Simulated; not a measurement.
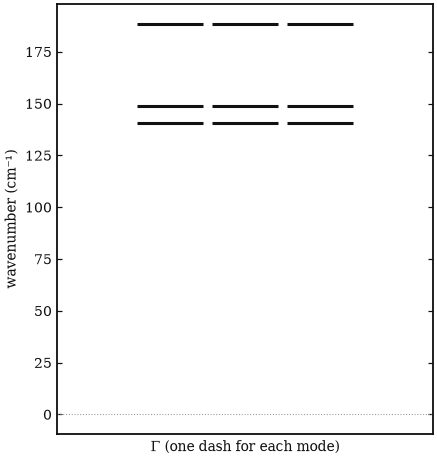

The plot gives the computed zone-centre optical phonon frequencies (the three acoustic modes are left out).

Method: harmonic phonon frequencies at the zone centre with atoms at rest in the given cell, without the long-range term of polar modes, the three translations left out, imaginary frequencies are negative; plane waves with PAW datasets, Γ-centred k mesh. Level: PBEsol, no spin polarisation.

**For which of these solids was it computed?**
A. AlGa₃As₄, P-43m (No. 215), 22.7 Å³/atom
B. Cu₃Pd, Pm-3m (No. 221), 12.0 Å³/atom
C. HfIr₃, Pm-3m (No. 221), 14.8 Å³/atom

C, HfIr₃: modes from 140.7 to 188.5 cm⁻¹. The others give: AlGa₃As₄, modes from 71.8 to 354.2 cm⁻¹; Cu₃Pd, modes from 158.7 to 261.7 cm⁻¹.

For AlGa₃As₄, limits of the calculation: response not fully shown to be converged on the k mesh.

For Cu₃Pd, limits of the calculation: a known weakness of the program can leave such a cell on a higher state; metal sensitive to the k mesh.

For HfIr₃, limits of the calculation: metal sensitive to the k mesh.

Cost: 3 timed runs behind this (PBEsol phonon) took 5.3 to 15 min of wall time each, on 1 to 4 threads of Arm Neoverse V1 or Arm Neoverse V2. The hosts were shared with other jobs. The program was a development build.
